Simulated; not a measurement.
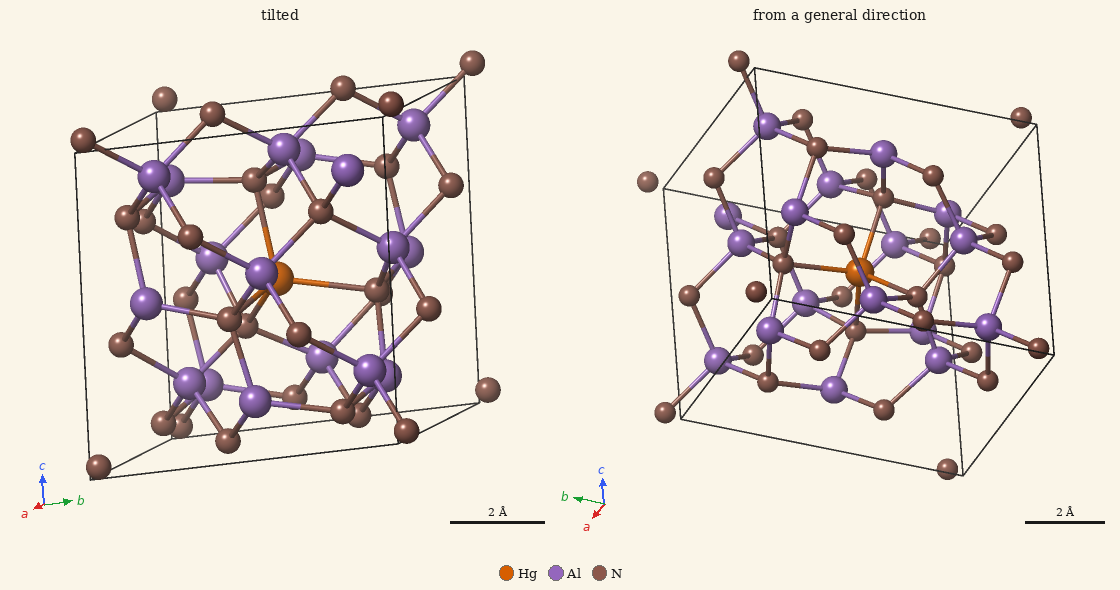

We look at a ball-and-stick model of the crystal slightly off an axis and from a general direction. The wireframe shows the supercell. The host is AlN, in a cell of 36 sites, and the cell is neutral.

> Which defect is modelled here, and what are its neighbours?

Mercury on an aluminium site (a substitutional impurity). It is bonded to four N in a tetrahedral arrangement at about 2.2 Å.

Setup: unnamed code, DFT PBEsol, scalar-relativistic, plane waves, PAW; plane waves up to 420 eV, k-point mesh 2×2×2, Gaussian smearing of 0.02 eV, collinear spins.

> Does the calculation give a net moment?

Yes, 1.0 μB in the cell.

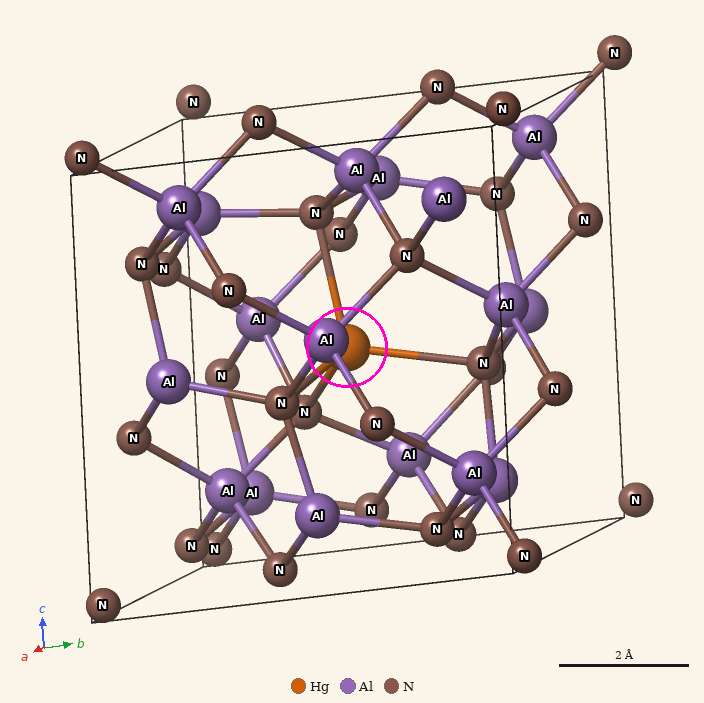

The same cell with a ring at the defect's site.

The atoms were relaxed in the host's cell with DFT PBEsol, scalar-relativistic, plane waves, PAW.

The PBEsol relaxation behind this (36 atoms in its input) took 77 s of wall time on 8 threads of Arm Neoverse N1, with a peak memory of 1.2 GiB. The machine was shared, so the time is rough. The program was a development build.
